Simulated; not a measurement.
Input

```
crystal:
  lattice:
    - [0.0, 2.2215384142, 2.2215384142]
    - [2.2215384142, 0.0, 2.2215384142]
    - [2.2215384142, 2.2215384142, 0.0]
  atoms:
    - { symbol: W, position: [0.0, 0.0, 0.0] }
    - { symbol: C, position: [0.5, 0.5, 0.5] }
hamiltonian:
  xc: pbesol
  pseudopotentials: { kind: paw }
kpoints:
  mp_grid: { grid: [10, 10, 10] }
scf:
  occupations: { method: fermi_dirac, width: 0.05 }
output:
  forces: true
  stress: true
  eigenvalues: true
  write_density: true
  write_potential: true
  elf: true
  volumetric_format: npy
```

Command:

```sh
dft run input.yaml --threads 2 --pin off --max-ram 5632MiB --backend cpu --events-out ev --progress --plain --runs-dir out
```

Below, planes, directions and counts refer to the conventional cell (a = 4.44 Å, b = 4.44 Å, c = 4.44 Å, α = 90.00°, β = 90.00°, γ = 90.00°).

Space group Fm-3m; a cell that goes back to a database of computed crystals (as listed there, or changed since), not necessarily the ambient phase; computed pressure about −23 GPa in this cell.

Level of theory: Kohn-Sham DFT of a periodic cell, PBEsol, built-in PAW.

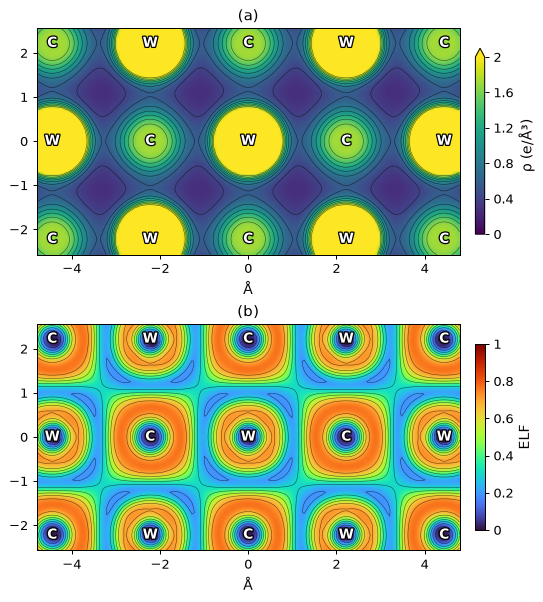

WC. (a) valence charge density (pseudo); (b) ELF on the (100) plane of the conventional cell.

The density is the valence pseudo-density of a PAW calculation; it isn't the true density close to the nuclei.

What does the map show?

- The section cuts through W and C sites.
- W–C (2.22 Å): ρ at the midpoint is about 0.6 e/Å³; the ELF peaks at about 0.75 in the valence shell of C, 0.7 Å from its nucleus, and is about 0.25 at the midpoint.
- Between the atoms the lowest density in this plane is 0.27 e/Å³.
- The features right at W lie inside the PAW spheres, where the map follows smoothed inner orbitals and isn't to be read closely.

Does the calculation give a band gap?

It is metallic or semimetallic at this level of theory: no gap opens.
